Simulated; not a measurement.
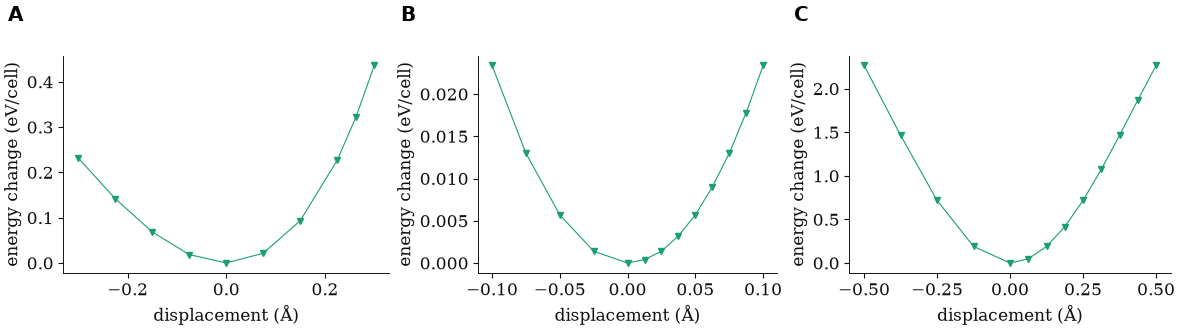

Each panel shows the energy change against displacement for one of these solids: BN, F-43m (No. 216), 6.0 Å³/atom, moved element N, direction [0.0, 1.0, 0.0]; InSb, F-43m (No. 216), 34.0 Å³/atom, moved element Sb, direction [0.57735, 0.57735, 0.57735]; MgO, Fm-3m (No. 225), 9.7 Å³/atom, moved element O, direction [0.0, 0.0, -1.0].

Computed with an electronic-structure code: all atoms of one element of a crystal moved along a line, all else fixed, by plane-wave density functional theory with PAW datasets, free energies less that of the undisturbed cell, pressure positive in compression; scalar-relativistic. Level: PBE, no spin polarisation.

Question: Match the panels to the solids.

Answer: A is InSb (energy change from 0.0000 eV/cell to 0.4363 eV/cell); B is MgO (energy change from 0.0000 eV/cell to 0.0234 eV/cell); C is BN (energy change from 0.00 eV/cell to 2.27 eV/cell).

For BN, limits of the calculation: coarse k mesh; cutoff under the advised one; reference crystal is not relaxed.

For InSb, limits of the calculation: reference crystal is not relaxed.

For MgO, limits of the calculation: coarse k mesh; cutoff under the advised one; reference crystal is not relaxed.

Timing: 28 of the runs behind this (PBE single point; inputs of 2 atoms) needed 0.88 to 59 s of wall time each (median 1.4 s), on one thread of Intel Xeon at 2.5 GHz (Skylake/Cascade Lake). Launch command: `dft run input.yaml --threads 1 --pin off --max-ram 2560MiB --backend cpu --events-out ev --progress --plain --runs-dir out`. The hosts were shared, so the times are rough. The program was a development build.
